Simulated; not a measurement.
## CrB₄: single-point calculation (part 2 of 2)

The same run, continued: CrB₄ (Immm, 5 atoms in the cell); DFT, r2SCAN, plane waves, PAW, spin-polarised; cutoff 420 eV, 10×10×10 k-mesh, Gaussian smearing of 0.05 eV, collinear spins. The structure derives from an entry of the Crystallography Open Database.

Geometry of the input (Å; fractional positions):
```
-1.4297  2.3804  2.7473
1.4297  -2.3804  2.7473
1.4297  2.3804  -2.7473
Cr 0.0000  -0.0000  0.0000
B  0.8534  0.6578  0.1956
B  0.1466  0.3422  0.8044
B  0.5378  0.3422  0.1956
B  0.4622  0.6578  0.8044
```

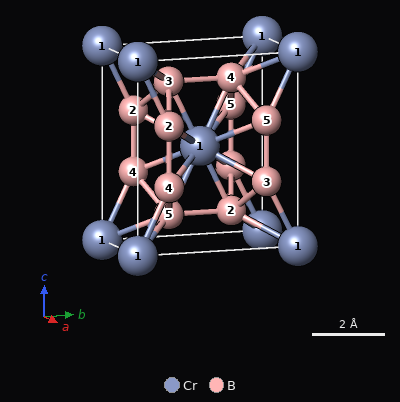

The structure (ball-and-stick view of the cell 2 times as large as that of the calculation, set on its symmetry axes, seen slightly off an axis; atoms are numbered from 1 in the order of the input). An atom can appear more than once, as a periodic image.

## Output, continued
```
SCF iter   1: F=—  HF=-4014.492424 eV  |F-HF|=—  |Δ(HF+E_count)|=         —  Δρ=1.54e-1 (↑1.54e-1 ↓8.03e-2)  dr2=2.29e1  dr2_τ=3.04e-1  dr2_m=7.23e-1  M=0.628 μB ∫|m|=1.251 μB  β_m=0.44  ethr=3.10e-3  ⟨swp⟩=6.0  Hψ=31136  notcnv=0
Mixer restart at iter 1: flushing history
preconditioner: auto → Kerker (q_TF=auto, 2.568 Å⁻¹)  [metal: Δε(μ)=0.009 eV  Ē_g=11.078 eV  σ=0.050 eV  W_gap=0.10  n_scr=14 (ndim 8)  ℏωp=25.8 eV  f_vac=0.000  D(μ)=1.02/eV (n_scr^D=4)]
spin=Collinear: Kerker preconditioning applied to the charge; magnetization (m = ρ↑ − ρ↓) channel mixes plain (no charge-response kernel on spin).
SCF iter   2: F=—  HF=-4010.816147 eV  |F-HF|=—  |Δ(HF+E_count)|=    3.68e0  Δρ=6.73e-2 (↑6.73e-2 ↓4.31e-2)  dr2=5.41e0  dr2_τ=1.02e-2  dr2_m=1.42e-1  M=0.614 μB ∫|m|=1.347 μB  β_m=0.88  ethr=3.10e-3  ⟨swp⟩=3.0  Hψ=16677  notcnv=0  defer=570  κ⁻¹=1.0e0(r=1)
SCF iter   3: F=—  HF=-4009.324925 eV  |F-HF|=—  |Δ(HF+E_count)|=    1.49e0  Δρ=2.60e-2 (↑2.17e-2 ↓2.60e-2)  dr2=4.42e-1  dr2_τ=1.45e-2  dr2_m=1.11e-2  M=0.515 μB ∫|m|=1.286 μB  β_m=1.00  ethr=3.10e-3  ⟨swp⟩=3.0  Hψ=15641  notcnv=0  defer=597  κ⁻¹=1.5e-2(r=2)
SCF iter   4: F=—  HF=-4009.638410 eV  |F-HF|=—  |Δ(HF+E_count)|=   3.13e-1  Δρ=1.64e-2 (↑1.37e-2 ↓1.64e-2)  dr2=2.07e-1  dr2_τ=3.99e-3  dr2_m=1.13e-2  M=0.387 μB ∫|m|=1.127 μB  β_m=1.00  ethr=1.70e-3  ⟨swp⟩=2.8  Hψ=14070  notcnv=0  defer=605  κ⁻¹=3.9e-3(r=3)
SCF iter   5: F=—  HF=-4010.196469 eV  |F-HF|=—  |Δ(HF+E_count)|=         —  Δρ=2.10e-2 (↑1.45e-2 ↓2.10e-2)  dr2=9.08e-2  dr2_τ=3.15e-3  dr2_m=9.88e-2  M=0.059 μB ∫|m|=0.434 μB  β_m=0.44  ethr=7.98e-4  ⟨swp⟩=2.2  Hψ=12199  notcnv=0  defer=607
Mixer restart at iter 5: flushing history
SCF iter   6: F=—  HF=-4010.211650 eV  |F-HF|=—  |Δ(HF+E_count)|=   1.52e-2  Δρ=1.72e-2 (↑9.91e-3 ↓1.72e-2)  dr2=8.41e-2  dr2_τ=1.26e-3  dr2_m=5.66e-2  M=0.048 μB ∫|m|=0.338 μB  β_m=0.30  ethr=3.49e-4  ⟨swp⟩=2.0  Hψ=8630  notcnv=0  defer=628  κ⁻¹=1.0e0(r=1)
SCF iter   7: F=—  HF=-4010.225781 eV  |F-HF|=—  |Δ(HF+E_count)|=   1.41e-2  Δρ=3.57e-3 (↑2.40e-3 ↓3.57e-3)  dr2=2.54e-2  dr2_τ=5.17e-5  dr2_m=6.20e-4  M=0.019 μB ∫|m|=0.074 μB  β_m=0.30  ethr=3.24e-4  ⟨swp⟩=2.7  Hψ=12095  notcnv=0  defer=648  κ⁻¹=3.1e-2(r=2)
SCF iter   8: F=—  HF=-4010.218592 eV  |F-HF|=—  |Δ(HF+E_count)|=   7.19e-3  Δρ=2.48e-3 (↑1.87e-3 ↓2.48e-3)  dr2=4.87e-3  dr2_τ=8.84e-5  dr2_m=4.02e-4  M=0.009 μB ∫|m|=0.024 μB  β_m=0.30  ethr=9.76e-5  ⟨swp⟩=2.4  Hψ=11438  notcnv=0  defer=644  κ⁻¹=3.4e-3(r=3)
SCF iter   9: F=—  HF=-4010.223781 eV  |F-HF|=—  |Δ(HF+E_count)|=   5.19e-3  Δρ=1.54e-3 (↑1.07e-3 ↓1.54e-3)  dr2=1.88e-3  dr2_τ=2.94e-5  dr2_m=1.24e-4  M=0.006 μB ∫|m|=0.015 μB  β_m=1.00  ethr=1.87e-5  ⟨swp⟩=2.4  Hψ=11599  notcnv=0  defer=642  κ⁻¹=1.9e-3(r=4)
SCF iter  10: F=—  HF=-4010.226760 eV  |F-HF|=—  |Δ(HF+E_count)|=   2.98e-3  Δρ=6.14e-4 (↑4.68e-4 ↓6.14e-4)  dr2=4.79e-4  dr2_τ=2.81e-6  dr2_m=1.10e-5  M=0.003 μB ∫|m|=0.006 μB  β_m=0.30  ethr=7.23e-6  ⟨swp⟩=2.0  Hψ=12282  notcnv=0  defer=641  κ⁻¹=2.7e-4(r=5)
SCF iter  11: F=—  HF=-4010.226751 eV  |F-HF|=—  |Δ(HF+E_count)|=   8.78e-6  Δρ=3.05e-4 (↑3.05e-4 ↓2.50e-4)  dr2=9.52e-5  dr2_τ=7.88e-7  dr2_m=8.49e-6  M=0.001 μB ∫|m|=0.006 μB  β_m=0.39  ethr=1.84e-6  ⟨swp⟩=2.5  Hψ=10313  notcnv=0  defer=639  κ⁻¹=7.9e-5(r=6)
SCF iter  12: F=—  HF=-4010.226720 eV  |F-HF|=—  |Δ(HF+E_count)|=   3.05e-5  Δρ=2.34e-4 (↑2.34e-4 ↓2.13e-4)  dr2=1.67e-5  dr2_τ=6.53e-7  dr2_m=1.28e-5  M=-0.001 μB ∫|m|=0.005 μB  β_m=0.30  ethr=3.66e-7  ⟨swp⟩=2.0  Hψ=9688  notcnv=0  defer=638  κ⁻¹=3.2e-5(r=7)
SCF iter  13: F=—  HF=-4010.226793 eV  |F-HF|=—  |Δ(HF+E_count)|=   7.26e-5  Δρ=6.28e-5 (↑6.07e-5 ↓6.28e-5)  dr2=1.37e-6  dr2_τ=3.72e-8  dr2_m=9.11e-7  M=-0.001 μB ∫|m|=0.003 μB  β_m=0.30  ethr=6.43e-8  ⟨swp⟩=2.0  Hψ=10973  notcnv=0  defer=638  κ⁻¹=5.8e-6(r=8)
SCF iter  14: F=—  HF=-4010.226795 eV  |F-HF|=—  |Δ(HF+E_count)|=   1.88e-6  Δρ=3.47e-5 (↑2.32e-5 ↓3.47e-5)  dr2=3.19e-7  dr2_τ=1.10e-8  dr2_m=1.76e-7  M=-0.001 μB ∫|m|=0.002 μB  β_m=0.30  ethr=5.29e-9  ⟨swp⟩=2.0  Hψ=10950  notcnv=0  defer=638  κ⁻¹=1.2e-6(r=8)
SCF iter  15: F=—  HF=-4010.226797 eV  |F-HF|=—  |Δ(HF+E_count)|=   1.96e-6  Δρ=1.32e-5 (↑9.87e-6 ↓1.32e-5)  dr2=4.13e-8  dr2_τ=1.70e-9  dr2_m=3.30e-8  M=-0.000 μB ∫|m|=0.001 μB  β_m=0.50  ethr=1.23e-9  ⟨swp⟩=2.4  Hψ=11091  notcnv=0  defer=638  κ⁻¹=7.4e-7(r=8)
SCF iter  16: F=—  HF=-4010.226797 eV  |F-HF|=—  |Δ(HF+E_count)|=   1.92e-7  Δρ=1.08e-5 (↑1.08e-5 ↓8.83e-6)  dr2=2.06e-8  dr2_τ=8.73e-10  dr2_m=2.58e-8  M=-0.000 μB ∫|m|=0.001 μB  β_m=1.00  ethr=1.59e-10  ⟨swp⟩=2.0  Hψ=10952  notcnv=0  defer=638  κ⁻¹=1.0e-6(r=8)
SCF iter  17: F=—  HF=-4010.226797 eV  |F-HF|=—  |Δ(HF+E_count)|=   1.65e-7  Δρ=2.95e-6 (↑2.80e-6 ↓2.95e-6)  dr2=2.51e-9  dr2_τ=1.01e-10  dr2_m=1.76e-9  M=-0.000 μB ∫|m|=0.000 μB  β_m=0.78  ethr=7.92e-11  ⟨swp⟩=2.3  Hψ=11065  notcnv=0  defer=638  κ⁻¹=3.4e-7(r=8)
SCF iter  18: F=—  HF=-4010.226797 eV  |F-HF|=—  |Δ(HF+E_count)|=   1.80e-8  Δρ=2.35e-6 (↑2.35e-6 ↓1.33e-6)  dr2=4.13e-9  dr2_τ=3.40e-11  dr2_m=2.72e-10  M=-0.000 μB ∫|m|=0.000 μB  β_m=0.60  ethr=9.67e-12  ⟨swp⟩=2.1  Hψ=11001  notcnv=0  defer=638  κ⁻¹=1.6e-6(r=8)
SCF iter  19: F=—  HF=-4010.226797 eV  |F-HF|=—  |Δ(HF+E_count)|=   8.48e-9  Δρ=1.08e-6 (↑1.08e-6 ↓8.37e-7)  dr2=1.12e-9  dr2_τ=9.00e-12  dr2_m=6.44e-11  M=-0.000 μB ∫|m|=0.000 μB  β_m=1.00  ethr=9.67e-12  ⟨swp⟩=2.0  Hψ=10947  notcnv=0  defer=638  κ⁻¹=3.8e-7(r=8)
SCF iter  20: F=—  HF=-4010.226797 eV  |F-HF|=—  |Δ(HF+E_count)|=   5.00e-9  Δρ=1.86e-6 (↑1.86e-6 ↓7.59e-7)  dr2=6.54e-10  dr2_τ=2.44e-11  dr2_m=5.70e-10  M=-0.000 μB ∫|m|=0.000 μB  β_m=0.61  ethr=4.31e-12  ⟨swp⟩=11.4  Hψ=42024  notcnv=0  κ⁻¹=6.2e-6(r=8)
SCF iter  21: F=—  HF=-4010.226797 eV  |F-HF|=—  |Δ(HF+E_count)|=   3.23e-9  Δρ=1.04e-6 (↑1.04e-6 ↓1.83e-7)  dr2=6.10e-10  dr2_τ=5.90e-12  dr2_m=8.12e-11  M=-0.000 μB ∫|m|=0.000 μB  β_m=0.30  ethr=2.51e-12  ⟨swp⟩=6.0  Hψ=25884  notcnv=0  κ⁻¹=1.6e-6(r=8)
SCF iter  22: F=-4010.226797 eV  HF=-4010.226797 eV  |F-HF|=2.82e-11  |Δ(HF+E_count)|=  6.43e-10  Δρ=2.61e-7 (↑7.56e-8 ↓2.61e-7)  dr2=4.56e-11  dr2_τ=4.02e-13  dr2_m=4.40e-12  M=-0.000 μB ∫|m|=0.000 μB  ethr=2.35e-12  ⟨swp⟩=6.0  Hψ=25681  notcnv=0
SCF 1 converged in 22 iterations: F = -4010.226797 eV  dr2 = 4.56e-11
  greatest PAW one-centre occupation: 1.000 electrons in one spin orbital (limit 2), on the Cr atom at site 0 (counted from 0), in its partial waves of l = 0
WARN: the starting moments were not kept: the SCF closed with an absolute magnetisation of 1.4e-6 μB, where they sum to 2 μB in size (1 site). That is at most 0.1 of that sum. Measured as dr2_m measures the in/out step, that magnetisation stands 1.0e-12 eV from none, at or under the dr2_threshold of 1.0e-7 eV: it is no larger than a step whose dr2_m would equal this threshold. The system may hold no moment; this SCF shows only that its start led to no more than that. To try another start: raise the starting moments (crystal.atoms[].spin, magnetization.per_species, magnetization.initial_magnetization, or on a non-collinear deck that types none of these the spinor_matrix: blocks that start its atoms; where the total moment is fixed, keep their sum and leave initial_magnetization as it is; typed ones take the place of any that the run laid by itself, positive ones on a crystal's lanthanoids without a Hubbard term where scf.initial_density.shell_occupations: [] is typed) or, if the notice of its spin-set hold's release reads "site moments contracting" or "site moments show no strong build", lengthen the hold (scf.mixing.spin_hold: { on: { confirm: 4 } }). Each may lead to a state that holds a moment. A second SCF, from the converged charge density, with the starting moments and any scf.initial_density.shell_occupations laid on it anew, would have followed, and was not run: the deck does not ask for one (magnetization.retry_lost_moments is false, the default). To let it run, set magnetization.retry_lost_moments: true and run the deck again, where that key's refused combinations let it; where memory then withholds it, that run's warning says so.
this state was not tested for a lower state beside it, because the mixer in use, unlike msr1, does not test its closes by its own steps (another_mixer; see scf.mixing.algorithm and scf.lower_state_search)
SCF converged after 22 iterations
Magnetization: -0.0000 μB (13.0000 up, 13.0000 down)
Absolute magnetization: 0.0000 μB (∫|ρ↑−ρ↓|, with the PAW one-centre terms)
Spin contamination: 0.0000 ħ² per cell (⟨S²⟩ above its minimum at these occupations)
Per-site moments (μB) at R_I (Å): [(-7.517258200509015e-7, 0.8655830169087085), (4.738935651224212e-8, 0.7151688282534043), (4.73893565577982e-8, 0.7151688282534046), (4.7389356532586646e-8, 0.7151688282534043), (4.738935651277137e-8, 0.7151688282534046)]
Free energy (F): -4010.226797 eV
Harris-Foulkes:  -4010.226797 eV  (|F-HF|=2.82e-11)
Internal energy: -4010.226256 eV  (E = F + TS)
E sigma→0 (E₀):  -4010.226526 eV
Entropy (-TS):   -0.000541 eV (-0.108 meV/atom)
Fermi energy:    13.609816 eV
--- Per-component energies (eV) ---
  E_band       = -167.612840
  E_kinetic    = 541.304487
  E_local      = -1799.403242  (includes V_loc(G=0)·N_el)
  E_nonlocal   = 122.565192
  E_hartree    = 786.965506
  E_xc         = -265.201570
  E_vxc        = -368.391050  (∫ρ·V_xc dr)
  E_paw        = -1522.585259  (= ΣΔE_a)
  E_vpaw       = -258.241663  (= ΣTr[D̂ρ^β])
  E_aug_tail   = 0.000354  (compensation charges beyond the density's cutoff)
  E_vtau       = 20.621712  (kinetic-family band-sum trace: ∫τ·v_τ [+ j·A + Jᵃ·Aᵃ] dr)
  E_ewald      = -1873.525627
  E_core_change = -0.346096  (= ΣΔE_core)
  E_smearing   = -0.000541  (= −TS)
  E_closure    = -0.000000  (closes the sum)
  Σ components = -4010.226797   (vs F -4010.226797, Δ=0.00e0)
--- Forces (eV/Å), atoms counted from 1 ---
  atom   1  Cr     0.00000000     0.00000000     0.00000000
  atom   2  B      0.00000000     0.03156964    -0.00419258
  atom   3  B      0.00000000    -0.03156964     0.00419258
  atom   4  B      0.00000000     0.03156964     0.00419258
  atom   5  B      0.00000000    -0.03156964    -0.00419258
  max |Σ_I F_I| component: 0.00e0 eV/Å
--- Stress (GPa, compression-positive) ---
       -3.409497       0.000000       0.000000
        0.000000      -4.182404       0.000000
        0.000000       0.000000      -6.449541
  P = ⅓ Tr σ = -4.6805 GPa (-46.805 kbar)
--- Band table (eV; the first three rows and the last of 342) ---
  k-point 0 ↑: bands = ["-60.8502", "-31.0204", "-31.0097", "-31.0081", "-1.8295", "4.9513", "7.2875", "8.2388", "8.5402", "9.1070", "10.9096", "11.1146", "12.8502", "17.0273", "17.7456", "18.2424", "18.3181", "18.5071", "18.9252"]
  k-point 1 ↑: bands = ["-60.8485", "-31.0262", "-31.0184", "-31.0084", "-1.6092", "4.9151", "6.8780", "8.5516", "8.6367", "9.5087", "10.7004", "10.7139", "12.6059", "16.5945", "17.2130", "17.5622", "17.7207", "19.1847", "19.2690"]
  k-point 2 ↑: bands = ["-60.8441", "-31.0733", "-31.0133", "-31.0049", "-0.9637", "4.8985", "6.2144", "8.8437", "9.3637", "9.6775", "9.8001", "10.1511", "12.2453", "15.6187", "16.3131", "17.0400", "17.4613", "19.4972", "20.2741"]
  k-point 170 ↓: bands = ["-60.8495", "-31.0296", "-31.0243", "-31.0116", "2.0591", "2.1554", "3.4317", "5.0490", "11.2502", "11.3889", "11.8505", "12.9402", "13.6084", "13.7122", "14.3476", "16.5985", "17.0118", "22.3219", "23.4333"]
```

## File rho_z.tsv
```
# z_ang	rho[e/angstrom^3]	rho_spin[e/angstrom^3]
# format = dft-planar-average/11
# lattice	-1.429720105	2.380395760	2.747274965
# lattice	1.429720105	-2.380395760	2.747274965
# lattice	1.429720105	2.380395760	-2.747274965
# sites	5
# site	24	0.000000000	0.000000000	-0.000000000
# site	5	0.000000000	0.931285990	3.614146272
# site	5	1.429720105	1.449109770	-0.866871307
# site	5	0.000000000	0.931285990	1.880403658
# site	5	1.429720105	1.449109770	0.866871307
0.000000	1.407907e0	-9.695896e-8
0.144672	1.366748e0	-9.240354e-8
0.289343	1.252620e0	-7.922641e-8
0.434015	1.090056e0	-5.890111e-8
0.578687	9.102955e-1	-3.386458e-8
0.723359	7.418435e-1	-7.484797e-9
0.868030	6.035496e-1	1.609557e-8
1.012702	5.023523e-1	3.299472e-8
1.157374	4.353139e-1	4.190343e-8
1.302046	3.936270e-1	4.564864e-8
1.446717	3.672571e-1	4.914664e-8
1.591389	3.492623e-1	5.500633e-8
1.736061	3.372232e-1	6.173736e-8
1.880732	3.311260e-1	6.613018e-8
2.025404	3.311260e-1	6.613018e-8
2.170076	3.372232e-1	6.173736e-8
2.314748	3.492623e-1	5.500633e-8
2.459419	3.672571e-1	4.914664e-8
2.604091	3.936270e-1	4.564864e-8
2.748763	4.353139e-1	4.190343e-8
2.893435	5.023523e-1	3.299472e-8
3.038106	6.035496e-1	1.609557e-8
3.182778	7.418435e-1	-7.484797e-9
3.327450	9.102955e-1	-3.386458e-8
3.472121	1.090056e0	-5.890111e-8
3.616793	1.252620e0	-7.922641e-8
3.761465	1.366748e0	-9.240354e-8
```

## File v_z.tsv
```
# z_ang	v_es[eV]	v_tot_up[eV]	v_tot_dn[eV]
# format = dft-planar-average/11
# xc	r2scan
# density_cutoff_ev	1680
# datasets	Cr=:simpson_from_first_knot:soft:shift=0	B=:simpson_from_first_knot:soft:shift=0
# lattice	-1.429720105	2.380395760	2.747274965
# lattice	1.429720105	-2.380395760	2.747274965
# lattice	1.429720105	2.380395760	-2.747274965
# sites	5
# site	24	0.000000000	0.000000000	-0.000000000
# site	5	0.000000000	0.931285990	3.614146272
# site	5	1.429720105	1.449109770	-0.866871307
# site	5	0.000000000	0.931285990	1.880403658
# site	5	1.429720105	1.449109770	0.866871307
0.000000	-8.224838e-1	-1.700563e1	-1.700563e1
0.144672	-8.797352e-1	-1.694912e1	-1.694912e1
0.289343	-1.007434e0	-1.677387e1	-1.677386e1
0.434015	-1.074175e0	-1.641920e1	-1.641920e1
0.578687	-8.836803e-1	-1.572267e1	-1.572267e1
0.723359	-2.586880e-1	-1.450503e1	-1.450503e1
0.868030	8.661886e-1	-1.271675e1	-1.271675e1
1.012702	2.440617e0	-1.046517e1	-1.046517e1
1.157374	4.360197e0	-7.945889e0	-7.945888e0
1.302046	6.453010e0	-5.438264e0	-5.438263e0
1.446717	8.479661e0	-3.224890e0	-3.224889e0
1.591389	1.018270e1	-1.460663e0	-1.460662e0
1.736061	1.139704e1	-1.645291e-1	-1.645264e-1
1.880732	1.204042e1	5.766126e-1	5.766152e-1
2.025404	1.204042e1	5.766126e-1	5.766152e-1
2.170076	1.139704e1	-1.645291e-1	-1.645264e-1
2.314748	1.018270e1	-1.460663e0	-1.460662e0
2.459419	8.479661e0	-3.224890e0	-3.224889e0
2.604091	6.453010e0	-5.438264e0	-5.438263e0
2.748763	4.360197e0	-7.945889e0	-7.945888e0
2.893435	2.440617e0	-1.046517e1	-1.046517e1
3.038106	8.661886e-1	-1.271675e1	-1.271675e1
3.182778	-2.586880e-1	-1.450503e1	-1.450503e1
3.327450	-8.836803e-1	-1.572267e1	-1.572267e1
3.472121	-1.074175e0	-1.641920e1	-1.641920e1
3.616793	-1.007434e0	-1.677387e1	-1.677386e1
3.761465	-8.797352e-1	-1.694912e1	-1.694912e1
```

## Results in brief

```json
{"quantity": "outcome", "value": "converged"}
{"quantity": "space group (tolerance 0.01 Å)", "value": "Immm (71)"}
{"quantity": "electrons treated", "value": "26"}
{"quantity": "free energy", "value": "−4010.2268 eV"}
{"quantity": "Fermi energy", "value": "13.610 eV"}
{"quantity": "net moment of the cell", "value": "0.00 μB"}
{"quantity": "integrated absolute moment", "value": "0.00 μB"}
{"quantity": "pressure", "value": "−4.68 GPa"}
{"quantity": "largest force (length of the vector)", "value": "0.032 eV/Å"}
{"quantity": "hardware", "value": "4 threads of Arm Neoverse V1, 24 GiB of memory available, shared host"}
{"quantity": "wall time", "value": "22 s (CPU time 84 s)"}
{"quantity": "peak memory", "value": "0.58 GiB"}
```

## Remarks

Settings chosen away from the usual ones: hamiltonian.xc = "r2scan". Warnings of the run: the cutoff is below the recommended one; some starting moments were not kept; the state was not tested for a lower one.
